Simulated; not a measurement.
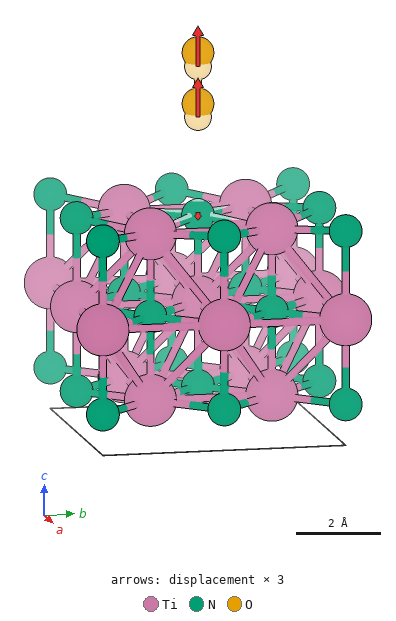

This is a constrained relaxation of a slab of composition Ti₆N₆O (cut from the Fm-3m phase). The starting structure is drawn faded, the final one solid; red arrows show the displacements, magnified 3 times.

The picture is a ball-and-stick view of the cell of the calculation, outlined in the plane, without the vacuum (origin shifted), seen slightly off an axis.

Case: 1 O2 a cell, upright, over a top N site. The slab is the (1 0 0) face of TiN with O2 on it. 8 atoms are held fixed.

Theory: DFT PBE+D3(BJ), scalar-relativistic, plane waves, PAW. (plane-wave cutoff 420 eV; k-point mesh 3 × 3 × 1; occupations gaussian; smearing width 0.1 eV; collinear spin; dipole correction; atoms relaxed in a fixed cell; force threshold 0.04 eV/Å; at most 100 steps)

Which element moves most?

Oxygen: up to 0.34 Å, against 0.07 Å for nitrogen.

Describe the change and its energy.

An O atom moves most: 0.34 Å along the normal (+c). Largest moves by element: O 0.34 Å, N 0.07 Å, Ti 0.02 Å. The lattice vectors keep their values. Some distances before and after: N–Ti 2.173 → 2.106 Å, N–Ti 2.173 → 2.159 Å, O–O 1.235 → 1.247 Å, Ti–Ti 2.890 → 2.901 Å. Among the angles between lasting bonds that change: Ti–N–Ti 169.6° → 174.2°, Ti–N–Ti 84.8° → 87.1°. The energy falls by 0.184 eV per cell of the calculation in 4 accepted moves (5 points after the start). The largest force component goes from 1.6 to 0.0036 eV/Å. The line search rejected the trial step at point 4 of the run, counted from 0. Cost: 27 s on 8 threads of AMD EPYC 9R45 96-Core Processor (Zen 5), on a shared host, peak memory 2.9 GiB.

Limits of the set-up: the periodic images lie only 5.9 Å apart, so the values are limited by the cell's size.
